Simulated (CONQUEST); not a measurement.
# NbB2: 7 runs along one coordinate

System: NbB2 (P6/mmm, 6 atoms in the cell).
Method: Kohn-Sham DFT of a periodic cell, PBE, PseudoDojo NC PBE, no spin polarisation (CONQUEST 1.3).

The 7 runs differ only in the geometry, by an even scaling of the cell at fixed fractional positions. The structure derives from an entry of the Crystallography Open Database.

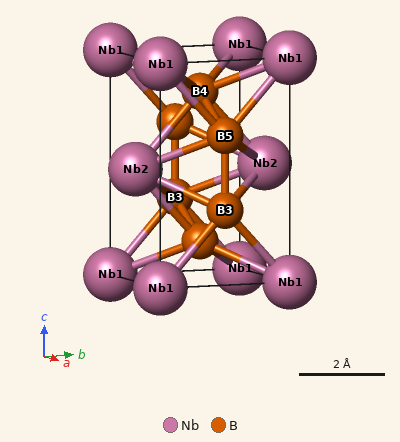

Figure 1. The structure of run 4 (ball-and-stick view of the cell of the calculation, seen slightly off an axis; atoms are numbered from 1 in the order of the input).

**Input of run 4**
```
IO.Title NbB2
IO.Coordinates coords.dat
IO.FractionalAtomicCoords T
IO.Iprint 2
IO.Iprint_init 1
General.NumberOfSpecies 2
General.PseudopotentialType hamann
AtomMove.TypeOfRun static
AtomMove.FullStress T
Grid.PointsAlongX 32
Grid.PointsAlongY 32
Grid.PointsAlongZ 60
DM.SolutionMethod diagon
Diag.MPMesh T
Diag.GammaCentred T
Diag.MPMeshX 5
Diag.MPMeshY 5
Diag.MPMeshZ 3
Diag.kT 0.00183747
minE.SCTolerance 1e-6
SC.MaxIters 100
IO.AtomChargeOutput T
%block ChemicalSpeciesLabel
1 92.910 Nb
2 10.810 B
%endblock
```

Command:
```bash
Conquest
```

Lattice vectors (Å) and fractional positions of run 4:
```
   3.086000    0.000000    0.000000
   0.000000    3.306000    0.000000
   0.000000    0.000000    5.345109
Nb  0.000000  0.000000  0.000000
Nb  0.500000  0.000000  0.500000
B   0.000000  0.500000  0.333333
B   0.500000  0.500000  0.833333
B   0.000000  0.500000  0.666667
B   0.500000  0.500000  0.166667
```

Run 6 has the same physical settings and fractional positions; its lattice vectors (Å) are:
```
   3.126610    0.000000    0.000000
   0.000000    3.349505    0.000000
   0.000000    0.000000    5.415447
```

**Results, with one run withheld**

```tsv
run	volume per atom (Å³)	free energy per atom, from the lowest run given (meV)	pressure (GPa)
1	8.543	71.62	30.52
2	8.725	41.40	22.79
3	8.907	19.87	15.33
4	9.089	6.32	8.41
5	9.271	0.00	2.74
6	9.452	?	?
7	9.634	6.35	−8.01
```

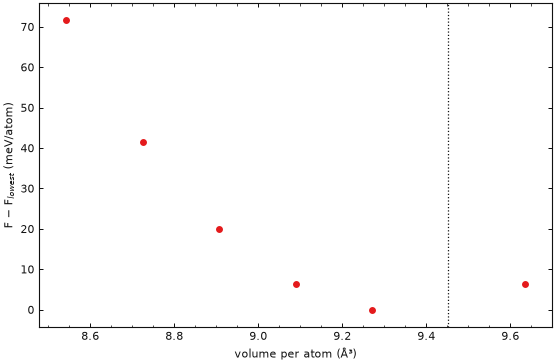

Figure 2. Free energy per atom of the runs given; the dotted line marks run 6.

What should run 6 give?

A cubic polynomial in V^(−2/3) (the Birch–Murnaghan form), fitted to the 6 runs given, misses them by at most 0.02 meV per atom. With x = V^(−2/3) − 0.23084 Å⁻², it reads F = 10.831 + 4109.1 x + 3.659e+05 x² − 1.0581e+05 x³ (meV per atom). At run 6 it gives 0.19 meV per atom, and the run itself gives 0.18. The slope of the fit gives a pressure −dF/dV of −2.88 GPa there, and the run prints −3.06 GPa. The two needn't agree exactly: the fit is approximate, and the printed stress carries an error of its own. The fit has its minimum at 9.355 Å³ per atom, where V d²F/dV² gives 284 GPa. Cell shape and fractional positions are held, so this is the stiffness under even scaling; the relaxed bulk modulus wasn't computed.

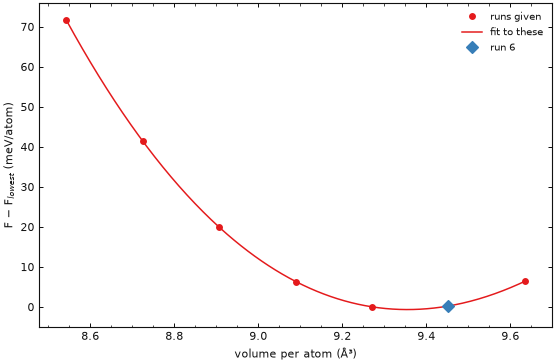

Figure 3. The fit and the withheld run.

**Some lines of the output (run 6)**
```
[...]
          DFT Total Energy                 :      -136.450657482104361 Ha
          Free Energy (E-TS)               :      -136.453192728933885 Ha
          DFT Total Energy                 :      -136.451923553580400 Ha
          Free Energy (E-TS)               :      -136.452950857345456 Ha
          DFT Total Energy                 :      -136.452418489987167 Ha
          Free Energy (E-TS)               :      -136.452946500729610 Ha
          DFT Total Energy                 :      -136.452430630632875 Ha
          Free Energy (E-TS)               :      -136.452946313779734 Ha
          DFT Total Energy                 :      -136.452430740505747 Ha
          Free Energy (E-TS)               :      -136.452946190058697 Ha
          DFT Total Energy                 :      -136.452430748275503 Ha
      | Free Energy as E-TS      =      -136.452946190058697 Ha
      |* DFT total energy        =      -136.452430748275503 Ha
    force: Average pressure:     -3.05938023 GPa
```

Notes: With a small basis of atomic orbitals these values can differ much from converged plane-wave results.

Cost: 7 timed runs behind this (PBE equation of state) took 93 s to 3.4 min of wall time each (median 2 min), on one thread of Intel Xeon 6975P-C (Granite Rapids). The hosts were shared with other jobs, which can slow a run.
